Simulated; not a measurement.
Consider Ti$_{3}$O$_{4}$.

Input file:

```
crystal:
  lattice:
    - [-1.9882076075, 1.9882076075, 3.9171947284]
    - [1.9882076075, -1.9882076075, 3.9171947284]
    - [1.9882076075, 1.9882076075, -3.9171947284]
  atoms:
    - { symbol: Ti, position: [0.25, 0.75, 0.5] }
    - { symbol: Ti, position: [0.5, 0.5, 0.0] }
    - { symbol: Ti, position: [0.75, 0.25, 0.5] }
    - { symbol: O, position: [0.0, 0.5, 0.5] }
    - { symbol: O, position: [0.2383554079, 0.2383554079, 0.0] }
    - { symbol: O, position: [0.5, 0.0, 0.5] }
    - { symbol: O, position: [0.7616445921, 0.7616445921, 0.0] }
basis:
  ecutwfc: 420
kpoints:
  mp_grid: { grid: [12, 12, 12] }
hamiltonian:
  xc: pbesol
scf:
  occupations: { method: gaussian, width: 0.1 }
output:
  forces: true
  stress: true
  eigenvalues: true
  write_density: true
  write_potential: true
  elf: true
  volumetric_format: npy
relax:
  adjacent_minimum: "off"
  f_tol: 0.01
  max_steps: 30
  cell: { stress_tol: 0.1, fix: [volume] }
```

Run with:

```sh
dft run input.yaml --threads 2 --pin off --max-ram 5120MiB --backend cpu --events-out ev --progress --plain --runs-dir out
```

Below, planes, directions and counts refer to the conventional cell (a = 3.98 Å, b = 3.98 Å, c = 7.83 Å, α = 90.00°, β = 90.00°, γ = 90.00°).

The fields are those of the run's last geometry, not of the input's.

Space group I4/mmm; a structure from a database of computed crystals, not necessarily the ambient phase; changed on purpose from its base cell (volume × 0.91, shape and atoms relaxed); computed pressure about 27 GPa in this cell; computed without spin polarisation.

Method: DFT PBEsol, scalar-relativistic, plane waves, PAW.

What will maps of the valence pseudo-density and electron localisation function show?

Answer. Ti–O (1.96 Å): the density is about 0.66 e/Å³ at the midpoint; the ELF peaks at about 0.80 in the valence shell of O, 0.6 Å from its nucleus, and is about 0.15 at the midpoint: no localised pair shows between them.
Ti–Ti (2.79 Å): the density is about 0.24 e/Å³ at the midpoint; the ELF is about 0.15 at the midpoint: no localised pair shows between them.
Ti–O (2.07 Å): the density is about 0.52 e/Å³ at the midpoint; the ELF peaks at about 0.80 in the valence shell of O, 0.6 Å from its nucleus, and is about 0.15 at the midpoint; no shared electron pair shows on this line.

Does the calculation give a band gap?

Answer. It has no gap at the Fermi level in this calculation; for some compounds with open d or f shells that is a failure of the functional, or of the magnetic order tried, and not a property.

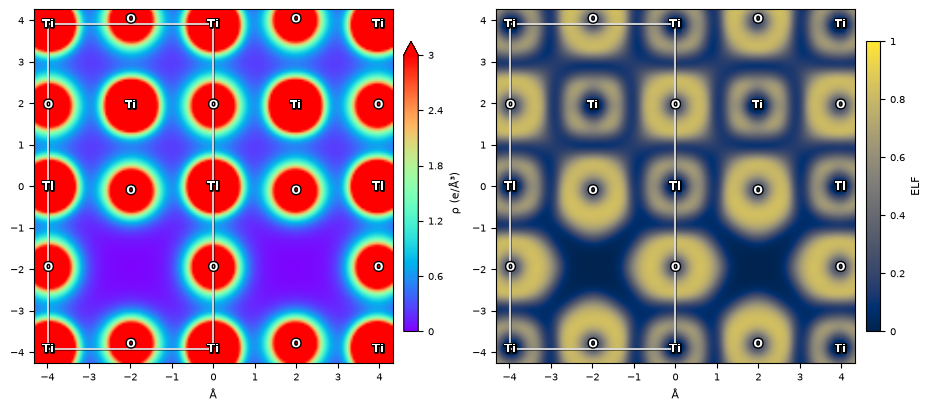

Computed valence pseudo-density and electron localisation function on the (100) plane of the conventional cell, in this order. 

Run time: the PBEsol fixed-volume relaxation behind this (7 atoms in its input) took 33 s (wall time) on 2 threads of Intel Xeon Platinum 8488C (Sapphire Rapids), with a peak memory of 0.62 GiB. The host was shared, and the program was a development build.
